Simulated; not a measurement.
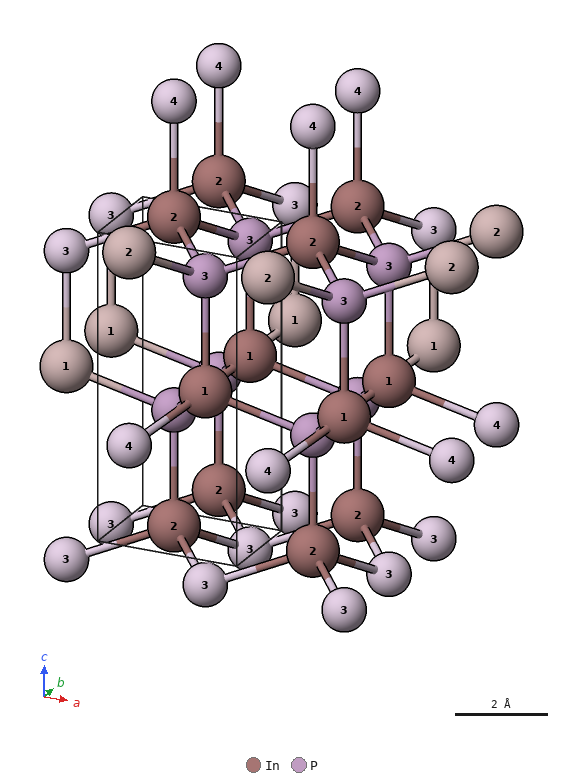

The structure as given in the input (ball-and-stick view of the cell of the calculation, repeated 2 × 2 × 1, seen slightly off an axis; neighbours outside the cell are drawn fainter; atoms are numbered from 1 in the order of the input). Near neighbours in the crystal (not all of them lie inside the picture): In has 4 P at 2.56 Å; P has 4 In at 2.56 Å.

**InP: geometry relaxation**

System: InP (P6₃mc, 4 atoms in the cell).
Method: DFT r2SCAN, scalar-relativistic, plane waves, PAW, no spin polarisation.

The structure derives from a Materials Project entry. Figures and captions count atoms from 1; the log counts them from 0 in places.

### Input
```yaml
crystal:
  lattice:
    - [4.1692423563, 0.0, 0.0]
    - [-2.0846211781, 3.6106697951, 0.0]
    - [0.0, 0.0, 6.8474004983]
  atoms:
    - { symbol: In, position: [0.6666666667, 0.3333333333, 0.5002803477] }
    - { symbol: In, position: [0.3333333333, 0.6666666667, 0.0002803477] }
    - { symbol: P, position: [0.6666666667, 0.3333333333, 0.8747206523] }
    - { symbol: P, position: [0.3333333333, 0.6666666667, 0.3747206523] }
basis:
  ecutwfc: 500
kpoints:
  mp_grid: { grid: [9, 9, 4] }
hamiltonian:
  xc: r2scan
scf:
  occupations: { method: fixed }
output:
  forces: true
  stress: true
  eigenvalues: true
  write_density: true
  write_potential: true
  elf: true
  volumetric_format: npy
relax:
  adjacent_minimum: "off"
  f_tol: 0.001
  max_steps: 60
  cell: { stress_tol: 0.01 }
```

Command:
```bash
dft run input.yaml --threads 4 --pin off --max-ram 10240MiB --backend cpu --events-out ev --progress --plain --runs-dir out
```

### Log
```
Engine: dft, aarch64-unknown-linux-gnu
Pseudopotentials: kind: paw
Pseudopotential: In, paw, valence charge 13, recommended cutoff 500 eV (meta_gga), In.paw
Pseudopotential: P, paw, valence charge 5, recommended cutoff 500 eV (meta_gga), P.paw
Functional definition: r2SCAN
  parameter k0 = 0.174
  parameter k1 = 0.065
  parameter a1 = 4.9479
  exchange = r2scan_x(k0 = k0, k1 = k1, a1 = a1)
  correlation = r2scan_c
Crystal: 4 atoms, lattice volume = 103.079 Å³
Basis set: ecut = 500 eV, 2623 PW (Γ), exchange–correlation on 128×128×200 points (64 copies of the dense FFT grid, shifted against one another)
Bands: 22, of which v1, the nominal top of the filled ones, is band 18 counted from 1 (17 counted from 0)
Symmetry: 12 space group operations
Space group: P63mc (ITA 186), of the structure as read, at distance tolerance 4.7e-5 Å
k-points: 36 of 324 (time reversal used)
Non-local potential: In, projectors of the file, l = 0: 2, l = 1: 2, l = 2: 2, l = 3: 2
Non-local potential: P, projectors of the file, l = 0: 2, l = 1: 2, l = 2: 2
PAW form: soft (Blöchl's): semilocal exchange-correlation on the pseudo side does not see the compensation charge
PAW frozen core: In, regenerated for the run's functional (the file was generated under x = pbe(κ = 0.804, μ = 0.2195149727645171), c = pbe(β = 0.06672455060314922))
PAW frozen core: P, regenerated for the run's functional (the file was generated under x = pbe(κ = 0.804, μ = 0.2195149727645171), c = pbe(β = 0.06672455060314922))
PAW one-centre angular grid: In, 590 points (default); XC on 289 of its mesh's 2783 points in the sphere
PAW one-centre angular grid: P, 302 points (default); XC on 160 Gauss nodes
Initial density: superposition of atomic densities (neutral atoms: chi_scale 0, normalization atom), corrected by the library's trained network
Initial wavefunctions: pseudopotential atomic-orbital guess
Functional: x = r2scan, c = r2scan; τ floored in thin density (d = 2e-4 eV/Å³)
SCF iter   1: F=—  HF=-12743.445562 eV  |F-HF|=—  |Δ(HF+E_count)|=         —  Δρ=6.79e-3  dr2=3.60e-2  dr2_τ=2.07e-2  ethr=1.77e-3  ⟨swp⟩=5.2  Hψ=3600  notcnv=0  defer=69
preconditioner: auto → Resta (q_TF=auto, 2.290 Å⁻¹)  ε∞=3.5  [insulator: Δε(μ)=1.036 eV  Ē_g=13.987 eV  n_scr=22 (ndim 8)  ℏωp=21.9 eV  f_vac=0.035  ε∞_Penn≈3.5]
SCF iter   2: F=—  HF=-12743.458268 eV  |F-HF|=—  |Δ(HF+E_count)|=   1.27e-2  Δρ=2.48e-3  dr2=3.92e-3  dr2_τ=2.04e-4  ethr=9.99e-5  ⟨swp⟩=2.9  Hψ=1840  notcnv=0  defer=70
SCF iter   3: F=—  HF=-12743.458567 eV  |F-HF|=—  |Δ(HF+E_count)|=   2.99e-4  Δρ=9.03e-4  dr2=6.52e-4  dr2_τ=1.51e-5  ethr=1.09e-5  ⟨swp⟩=2.7  Hψ=1272  notcnv=0  defer=70
SCF iter   4: F=—  HF=-12743.458720 eV  |F-HF|=—  |Δ(HF+E_count)|=   1.54e-4  Δρ=1.13e-4  dr2=1.77e-5  dr2_τ=4.18e-7  ethr=1.81e-6  ⟨swp⟩=2.7  Hψ=1226  notcnv=0  defer=70
SCF iter   5: F=—  HF=-12743.458723 eV  |F-HF|=—  |Δ(HF+E_count)|=   2.46e-6  Δρ=2.72e-5  dr2=6.35e-7  dr2_τ=2.33e-8  ethr=4.92e-8  ⟨swp⟩=2.0  Hψ=1438  notcnv=0  defer=69
SCF iter   6: F=-12743.458723 eV  HF=-12743.458723 eV  |F-HF|=1.75e-9  |Δ(HF+E_count)|=   7.87e-8  Δρ=7.20e-6  dr2=6.27e-8  dr2_τ=3.93e-9  ethr=2.78e-10  ⟨swp⟩=14.8  Hψ=7183  notcnv=0
SCF 1 converged in 6 iterations: F = -12743.458723 eV  dr2 = 6.27e-8
  greatest PAW one-centre occupation: 0.981 electrons in one spin orbital (limit 2), on the In atom at site 0 (counted from 0), in its partial waves of l = 2
relax step   1: F+E_penalty+E_count = -12743.45872269 eV  Δ(F+E_penalty+E_count) = +0.000e0 eV  max|allowed force component| = 1.069e-3 eV/Å  Δτ_max = 0.0000 Å  P = -0.027 GPa  Ω = 103.079 Å³  (6 SCF iters, dr2 threshold 1.00e-7 eV, accepted)
Crystal: 4 atoms, lattice volume = 103.026 Å³
Initial density: handed on by an earlier stage of this run
Initial wavefunctions: those handed on with the density
iter 1 solved again at ethr=3.58e-9 eV; its pass at ethr=3.10e-3 eV (dr2=1.29e-6 eV) is discarded
SCF iter   1: F=—  HF=-12743.458714 eV  |F-HF|=—  |Δ(HF+E_count)|=         —  Δρ=4.04e-5  dr2=1.35e-6  dr2_τ=1.08e-5  ethr=3.58e-9  ⟨swp⟩=3.6  Hψ=4379  notcnv=0  defer=1
preconditioner: auto → Resta (q_TF=auto, 2.290 Å⁻¹)  ε∞=3.5  [insulator: Δε(μ)=1.099 eV  Ē_g=13.903 eV  n_scr=22 (ndim 8)  ℏωp=22.0 eV  f_vac=0.028  ε∞_Penn≈3.5]
SCF iter   2: F=—  HF=-12743.458732 eV  |F-HF|=—  |Δ(HF+E_count)|=   1.84e-5  Δρ=2.52e-5  dr2=8.49e-7  dr2_τ=9.98e-9  ethr=3.58e-9  ⟨swp⟩=2.4  Hψ=1460  notcnv=0  defer=1
SCF iter   3: F=—  HF=-12743.458732 eV  |F-HF|=—  |Δ(HF+E_count)|=   7.80e-8  Δρ=9.96e-6  dr2=1.16e-7  dr2_τ=4.56e-9  ethr=2.36e-9  ⟨swp⟩=2.0  Hψ=1009  notcnv=0  defer=1
SCF iter   4: F=-12743.458732 eV  HF=-12743.458732 eV  |F-HF|=2.27e-9  |Δ(HF+E_count)|=   2.29e-8  Δρ=1.94e-6  dr2=4.29e-9  dr2_τ=1.80e-10  ethr=1.29e-11  ⟨swp⟩=11.4  Hψ=7271  notcnv=0
SCF 2 converged in 4 iterations: F = -12743.458732 eV  dr2 = 4.29e-9
  greatest PAW one-centre occupation: 0.981 electrons in one spin orbital (limit 2), on the In atom at site 1 (counted from 0), in its partial waves of l = 2
relax step   2: F+E_penalty+E_count = -12743.45873202 eV  Δ(F+E_penalty+E_count) = -9.330e-6 eV  max|allowed force component| = 6.044e-4 eV/Å  Δτ_max = 0.0004 Å  P = +0.009 GPa  Ω = 103.026 Å³  energy of the carried Pulay correction = +4.908e-6 eV  (4 SCF iters, dr2 threshold 4.66e-9 eV, accepted)
Crystal: 4 atoms, lattice volume = 103.039 Å³
iter 1 solved again at ethr=3.21e-10 eV; its pass at ethr=3.10e-3 eV (dr2=1.15e-7 eV) is discarded
SCF iter   1: F=—  HF=-12743.458730 eV  |F-HF|=—  |Δ(HF+E_count)|=         —  Δρ=1.33e-5  dr2=1.34e-7  dr2_τ=1.21e-6  ethr=3.21e-10  ⟨swp⟩=3.3  Hψ=4317  notcnv=0
preconditioner: auto → Resta (q_TF=auto, 2.290 Å⁻¹)  ε∞=3.5  [insulator: Δε(μ)=1.098 eV  Ē_g=13.903 eV  n_scr=22 (ndim 8)  ℏωp=21.9 eV  f_vac=0.028  ε∞_Penn≈3.5]
SCF iter   2: F=—  HF=-12743.458732 eV  |F-HF|=—  |Δ(HF+E_count)|=   1.82e-6  Δρ=7.74e-6  dr2=7.13e-8  dr2_τ=1.13e-9  ethr=3.21e-10  ⟨swp⟩=2.5  Hψ=1482  notcnv=0
SCF iter   3: F=—  HF=-12743.458732 eV  |F-HF|=—  |Δ(HF+E_count)|=   5.84e-9  Δρ=3.42e-6  dr2=1.26e-8  dr2_τ=3.12e-10  ethr=1.98e-10  ⟨swp⟩=2.0  Hψ=956  notcnv=0
SCF iter   4: F=-12743.458732 eV  HF=-12743.458732 eV  |F-HF|=1.29e-10  |Δ(HF+E_count)|=   1.04e-9  Δρ=5.40e-7  dr2=4.23e-10  dr2_τ=1.78e-11  ethr=2.28e-12  ⟨swp⟩=9.0  Hψ=6211  notcnv=0
SCF 3 converged in 4 iterations: F = -12743.458732 eV  dr2 = 4.23e-10
relax step   3: F+E_penalty+E_count = -12743.45873184 eV  Δ(F+E_penalty+E_count) = +1.740e-7 eV  max|allowed force component| = 2.724e-5 eV/Å  Δτ_max = 0.0001 Å  P = -0.000 GPa  Ω = 103.039 Å³  energy of the carried Pulay correction = +3.693e-6 eV  (4 SCF iters, dr2 threshold 8.22e-10 eV, accepted)
Initial wavefunctions: pseudopotential atomic-orbital guess (no wavefunctions were taken with the density)
iter 1 solved again at ethr=1.88e-7 eV; its pass at ethr=3.10e-3 eV (dr2=6.78e-5 eV) is discarded
SCF iter   1: F=—  HF=-12743.458729 eV  |F-HF|=—  |Δ(HF+E_count)|=         —  Δρ=1.13e-6  dr2=9.39e-10  dr2_τ=2.42e-10  ethr=1.88e-7  ⟨swp⟩=4.0  Hψ=6072  notcnv=0  defer=70
eigensolver tolerance schedule: the retry pair's looser diagonalisation over-reported the residual by 72170.80 of it (diagonalisation noise at an unbounded share of the residual, at the tolerance the schedule requests for it); recorded, not acted on — ethr = c·dr2/N_el stays at c = 1.0e-1
SCF iter   2: F=—  HF=-12743.458728 eV  |F-HF|=—  |Δ(HF+E_count)|=   9.44e-7  Δρ=5.73e-7  dr2=4.37e-10  dr2_τ=1.13e-10  ethr=2.61e-12  ⟨swp⟩=4.4  Hψ=2317  notcnv=0  defer=68
SCF iter   3: F=—  HF=-12743.458728 eV  |F-HF|=—  |Δ(HF+E_count)|=  1.82e-11  Δρ=3.55e-7  dr2=1.59e-10  dr2_τ=6.17e-12  ethr=1.21e-12  ⟨swp⟩=1.8  Hψ=974  notcnv=0  defer=68
SCF iter   4: F=—  HF=-12743.458728 eV  |F-HF|=—  |Δ(HF+E_count)|=  6.37e-11  Δρ=1.16e-7  dr2=1.26e-11  dr2_τ=3.61e-12  ethr=1.00e-12  ⟨swp⟩=2.0  Hψ=1054  notcnv=0  defer=68
SCF iter   5: F=—  HF=-12743.458728 eV  |F-HF|=—  |Δ(HF+E_count)|=    0.00e0  Δρ=6.64e-8  dr2=5.36e-12  dr2_τ=6.56e-13  ethr=1.00e-12  ⟨swp⟩=1.0  Hψ=794  notcnv=0  defer=68
SCF iter   6: F=-12743.458728 eV  HF=-12743.458728 eV  |F-HF|=9.09e-12  |Δ(HF+E_count)|=  1.82e-12  Δρ=3.49e-8  dr2=1.31e-12  dr2_τ=1.04e-13  ethr=1.00e-12  ⟨swp⟩=10.9  Hψ=5649  notcnv=0
SCF 4 converged in 6 iterations: F = -12743.458728 eV  dr2 = 1.31e-12
relax step   4: F+E_penalty+E_count = -12743.45872758 eV  Δ(F+E_penalty+E_count) = +4.258e-6 eV  max|allowed force component| = 2.583e-5 eV/Å  Δτ_max = 0.0000 Å  P = -0.000 GPa  Ω = 103.039 Å³  stress off target by 2.03e-4 GPa  SCF on the basis re-selected at this cell (its energy is not comparable with the rows above)  (6 SCF iters)
```

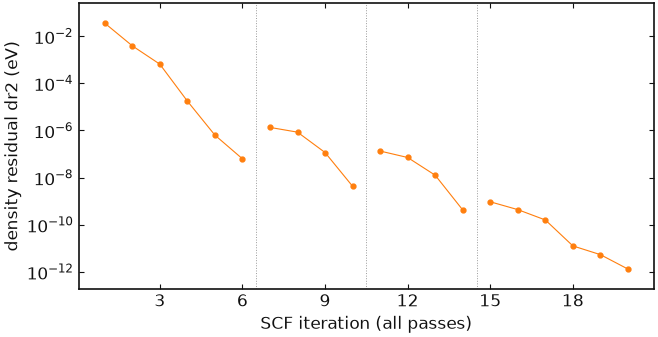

Convergence of the self-consistent field: density residual dr2 against the SCF iteration. The dotted lines part the SCF passes of the relaxation: geometry steps, rejected trials and re-solves on a re-selected basis. The passes take 6, 4, 4 and 6 iterations.

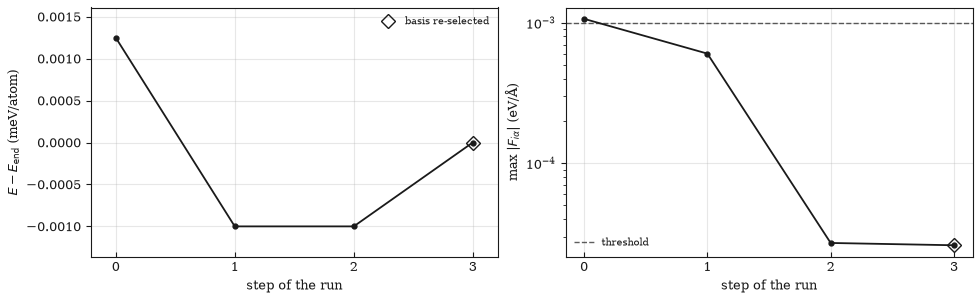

Progress of the relaxation, step by step (the first geometry is step 0 here and step 1 in the log). Over 2 geometry steps the energy falls by next to nothing (0.0 meV per atom). The largest force component goes from 0.0011 to under 0.0001 eV/Å. The pressure goes from −0.03 to 0.00 GPa. The atoms keep their places relative to the cell (all moves are under 0.005 Å). The space group stays P6_3mc (No. 186). A last SCF at the same geometry on a re-selected plane-wave basis shifts the energy by +0.0 meV per atom. (Atoms are counted from 1 in the order of the input.)

```
basis re-selected at this cell: Δ(F+E_penalty+E_count) = +4.258e-6 eV, ΔP = -0.000 GPa vs the last step (what re-selecting the basis moved, of the pressure what is left beyond the Pulay correction that the steps carried, after the strain that the cell walked since its last selection, with what the two solves' SCF thresholds leave and, on support functions, any second-order correction that the steps lacked; it is no measure of the basis error at this ecutwfc). This SCF's stress stands 2.03e-4 GPa from its target on what of the cell is left free (relax.cell.stress_tol is 1.00e-2 GPa) and its largest allowed force component is 2.58e-5 eV/Å (relax.f_tol is 1.00e-3 eV/Å): within both
SCF converged after 6 iterations
Free energy (F): -12743.458728 eV
Harris-Foulkes:  -12743.458728 eV  (|F-HF|=9.09e-12)
Internal energy: -12743.458728 eV  (E = F + TS)
E sigma→0 (E₀):  -12743.458728 eV
Fermi energy:    6.570454 eV
--- Per-component energies (eV) ---
  E_band       = -131.962052
  E_kinetic    = 625.411303
  E_local      = -2832.339427  (includes V_loc(G=0)·N_el)
  E_nonlocal   = 803.071699
  E_hartree    = 1119.115202
  E_xc         = -517.509443
  E_vxc        = -341.773235  (∫ρ·V_xc dr)
  E_paw        = -9522.854081  (= ΣΔE_a)
  E_vpaw       = -644.969379  (= ΣTr[D̂ρ^β])
  E_aug_tail   = 0.000017  (compensation charges beyond the density's cutoff)
  E_vtau       = 20.406574  (kinetic-family band-sum trace: ∫τ·v_τ [+ j·A + Jᵃ·Aᵃ] dr)
  E_ewald      = -2420.103404
  E_core_change = 1.749407  (= ΣΔE_core)
  E_smearing   = -0.000000  (= −TS)
  E_closure    = 0.000000  (closes the sum)
  Σ components = -12743.458728   (vs F -12743.458728, Δ=0.00e0)
--- Forces (eV/Å), atoms counted from 1 ---
  atom   1  In     0.00000000    -0.00000000     0.00002645
  atom   2  In     0.00000000     0.00000000     0.00002645
  atom   3  P      0.00000000    -0.00000000    -0.00002520
  atom   4  P     -0.00000000     0.00000000    -0.00002520
  max |Σ_I F_I| component: 2.51e-6 eV/Å
--- Stress (GPa, compression-positive) ---
        0.000023      -0.000000       0.000000
        0.000000       0.000023       0.000000
        0.000000       0.000000      -0.000203
  P = ⅓ Tr σ = -0.0001 GPa (-0.001 kbar)
--- Band table (eV; the first three rows and the last of 36) ---
  k-point 0: bands = ["-8.2594", "-8.1376", "-8.1310", "-8.1310", "-8.1076", "-8.1076", "-7.9974", "-7.9974", "-7.9650", "-7.9650", "-5.3196", "-3.5910", "0.7628", "5.5333", "5.5333", "6.4617", "6.5705", "6.5705", "7.6685", "8.1219", "10.8518", "10.8518"]
  k-point 1: bands = ["-8.2422", "-8.1562", "-8.1283", "-8.1283", "-8.1117", "-8.1117", "-7.9920", "-7.9920", "-7.9691", "-7.9691", "-5.1399", "-3.9677", "1.4625", "4.9818", "5.6626", "5.6626", "6.3899", "6.3899", "8.2871", "8.7030", "11.0103", "11.0103"]
  k-point 2: bands = ["-8.1999", "-8.1999", "-8.1207", "-8.1207", "-8.1207", "-8.1207", "-7.9799", "-7.9799", "-7.9799", "-7.9799", "-4.6373", "-4.6373", "3.0636", "3.0636", "6.0016", "6.0016", "6.0016", "6.0016", "8.7119", "8.7119", "11.4584", "11.4584"]
  k-point 35: bands = ["-8.2840", "-8.2840", "-8.0745", "-8.0745", "-8.0691", "-8.0691", "-7.9858", "-7.9858", "-7.9828", "-7.9828", "-3.0645", "-3.0645", "0.8503", "0.8503", "3.3000", "3.3000", "5.0908", "5.0908", "9.4311", "9.4311", "11.5185", "11.5185"]
--- Relaxed structure (3 steps of the walk, 3 accepted, 1 SCFs on fresh bases) ---
  F+E_penalty+E_count = -12743.45872758 eV   max|allowed force component| = 2.583e-5 eV/Å   (the final SCF, on the basis selected at the relaxed cell)
  cell:  # Å, volume = 103.0392 Å³
    - [4.169123994370591, -2.88667579898578e-11, 8.113201715748397e-20]
    - [-2.084561997160296, 3.610567290666616, -3.936354058805738e-20]
    - [1.3324805018159242e-19, 2.2804023581534743e-21, 6.845138391405657]
  atoms:
    - { symbol: In, position: [0.6666666666666665, 0.33333333333333326, 0.5002458168247476] }
    - { symbol: In, position: [0.3333333333333332, 0.6666666666666665, 0.0002458168247476097] }
    - { symbol: P, position: [0.6666666666666665, 0.33333333333333326, 0.8747551831752524] }
    - { symbol: P, position: [0.3333333333333332, 0.6666666666666665, 0.3747551831752524] }
```

### Trajectory as extended XYZ (Å, eV, eV/Å), 4 frames, from step=1 to step=4
```
4
Lattice="4.1692 0.0000 0.0000 -2.0846 3.6107 0.0000 0.0000 0.0000 6.8474" Properties=species:S:1:pos:R:3:forces:R:3 step=1 energy=-12743.45872 pressure_GPa=-0.03
In    2.0846    1.2036    3.4256    0.0000   0.0000  -0.0011
In    0.0000    2.4071    0.0019    0.0000   0.0000  -0.0011
P     2.0846    1.2036    5.9896    0.0000   0.0000   0.0011
P     0.0000    2.4071    2.5659    0.0000   0.0000   0.0011
4
Lattice="4.1692 0.0000 0.0000 -2.0846 3.6106 0.0000 0.0000 0.0000 6.8441" Properties=species:S:1:pos:R:3:forces:R:3 step=2 energy=-12743.45873 pressure_GPa=0.01
In    2.0846    1.2035    3.4236    0.0000   0.0000   0.0006
In    0.0000    2.4071    0.0015    0.0000   0.0000   0.0006
P     2.0846    1.2035    5.9870    0.0000   0.0000  -0.0006
P     0.0000    2.4071    2.5650    0.0000   0.0000  -0.0006
4
Lattice="4.1691 0.0000 0.0000 -2.0846 3.6106 0.0000 0.0000 0.0000 6.8451" Properties=species:S:1:pos:R:3:forces:R:3 step=3 energy=-12743.45873 pressure_GPa=-0.00
In    2.0846    1.2035    3.4243    0.0000   0.0000   0.0000
In    0.0000    2.4070    0.0017    0.0000   0.0000   0.0000
P     2.0846    1.2035    5.9878    0.0000   0.0000   0.0000
P     0.0000    2.4070    2.5653    0.0000   0.0000   0.0000
4
Lattice="4.1691 0.0000 0.0000 -2.0846 3.6106 0.0000 0.0000 0.0000 6.8451" Properties=species:S:1:pos:R:3:forces:R:3 step=4 energy=-12743.45873 pressure_GPa=-0.00
In    2.0846    1.2035    3.4243    0.0000   0.0000   0.0000
In    0.0000    2.4070    0.0017    0.0000   0.0000   0.0000
P     2.0846    1.2035    5.9878    0.0000   0.0000   0.0000
P     0.0000    2.4070    2.5653    0.0000   0.0000   0.0000
```

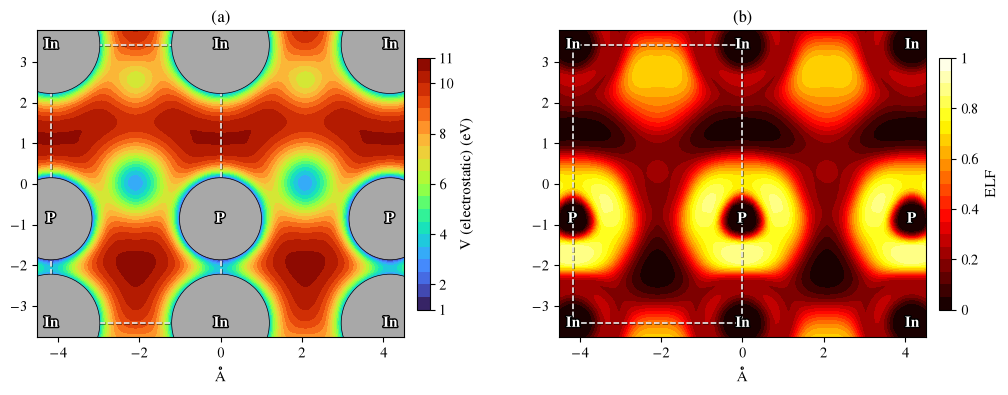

(a) electrostatic potential (local pseudopotential plus Hartree) felt by an electron; (b) ELF on the (010) plane of the conventional cell. Grey discs, where drawn, cover atomic cores. Atoms in the plane: In and P. In–P (2.56 Å): the ELF is about 0.55 at the midpoint. Outside the cores the potential energy rises away from the atoms and is highest about 2.4 Å from the nearest atoms; outside the discs it spans about 9 eV, and its zero is arbitrary. The plotted fields are those of the smooth pseudo-waves, so they aren't physical inside the PAW spheres.

### Key numbers

- outcome: converged
- space group (tolerance 0.01 Å): P6₃mc (186)
- electrons treated: 36
- free energy: −12743.4587 eV
- Fermi energy: 6.570 eV
- gap on the k-point mesh: 1.10 eV
- pressure: 0.00 GPa
- final volume: 103.04 Å³
- largest force (length of the vector) at the end: under 0.001 eV/Å
- final cell: a = 4.169 Å, b = 4.169 Å, c = 6.845 Å, α = 90.00°, β = 90.00°, γ = 120.00°
- hardware: 4 threads of Arm Neoverse V1, 24 GiB of memory available, shared host
- wall time: 23 s (CPU time 89 s)
- peak memory: 0.59 GiB
